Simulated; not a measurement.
**WSe2: density, localisation and related maps**

Input file:

```
crystal:
  lattice:
    - [-3.2711504052, 0.0, 0.0]
    - [-1.6355752026, -2.8328993505, 0.0]
    - [-1.6355752026, 0.0, 13.2206689562]
  atoms:
    - { symbol: W, position: [-0.0416666667, 0.3333333333, 0.75] }
    - { symbol: W, position: [0.5416666667, 0.6666666667, 0.25] }
    - { symbol: Se, position: [0.2716402428, 0.3333333333, 0.1233861811] }
    - { symbol: Se, position: [0.3549735761, 0.6666666667, 0.6233861811] }
    - { symbol: Se, position: [0.1450264239, 0.3333333333, 0.3766138189] }
    - { symbol: Se, position: [0.2283597572, 0.6666666667, 0.8766138189] }
basis:
  ecutwfc: 420
kpoints:
  mp_grid: { grid: [9, 9, 2] }
hamiltonian:
  xc: pbesol
scf:
  occupations: { method: gaussian, width: 0.05 }
output:
  forces: true
  stress: true
  eigenvalues: true
  write_density: true
  write_potential: true
  elf: true
  volumetric_format: npy
```

Command:

```sh
dft run input.yaml --threads 2 --pin off --max-ram 5120MiB --backend cpu --events-out ev --progress --plain --runs-dir out
```

Below, planes, directions and counts refer to the conventional cell (a = 5.67 Å, b = 3.27 Å, c = 13.52 Å, α = 90.00°, β = 102.09°, γ = 90.00°).

Space group C2/m.

All numbers below come from DFT PBEsol, scalar-relativistic, plane waves, PAW.

The density is the valence pseudo-density of a PAW calculation; it isn't the true density close to the nuclei.

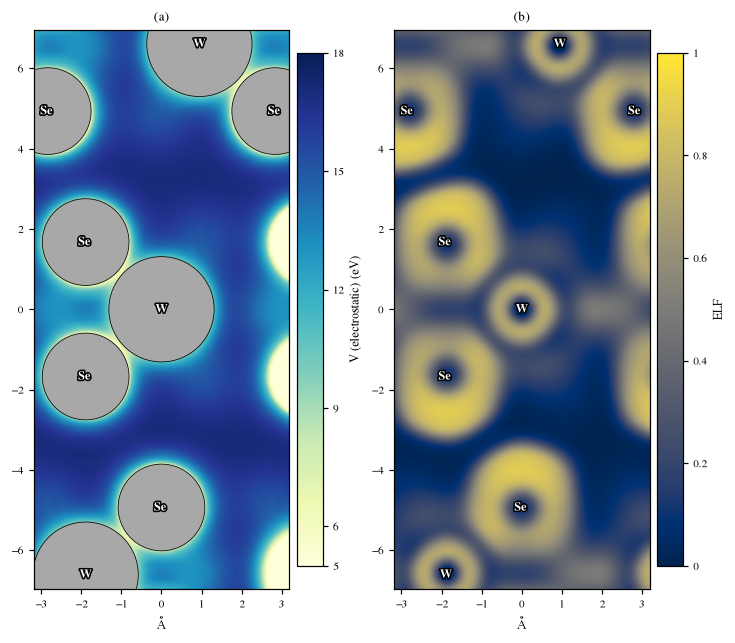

Figure 1. (a) electrostatic potential (local pseudopotential plus Hartree) felt by an electron; (b) ELF on the (010) plane of the conventional cell. Grey discs cover the atomic cores in the potential map.

> Interpret the plot.

Atoms in the plane: W and Se. W–Se (2.52 Å): the ELF is about 0.55 at the midpoint. The features right at W lie inside the PAW spheres, where the map follows smoothed inner orbitals and isn't to be read closely. Outside the cores the potential energy rises away from the atoms and is highest about 2.4 Å from the nearest atoms; its zero is arbitrary.

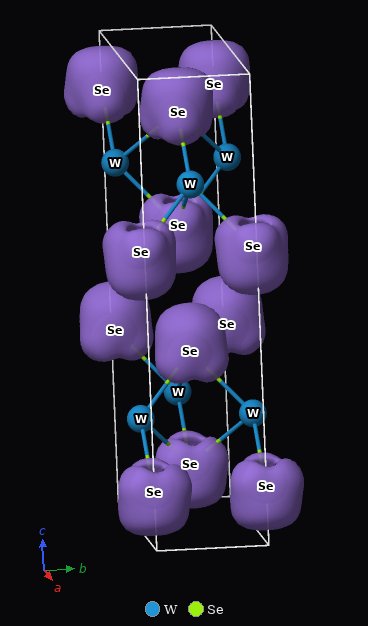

Figure 2. Isosurface of the ELF at 0.7 (purple), seen slightly off an axis. Only the valence region is drawn (cores and ρ < 0.01 e/Å³ removed). Sticks mark near contacts.

> Identify the bonds, lone pairs and shells in this picture.

At this value the surface marks out eight regions wrapped around Se (the valence shell of each), counted in one cell of 12 atoms. Any copies at cell faces, edges or corners count once.

> Does the calculation give a band gap?

It is gapped, with a Kohn–Sham gap of 1.1 eV at the computed k-points (the band edges may lie off the mesh, which would make the gap smaller).

Run time: the PBEsol single point behind this (6 atoms in its input) took 21 s (wall time) on 2 threads of AMD EPYC 7R43 (Zen 3), with a peak memory of 0.7 GiB. The host was shared, and the program was a development build.
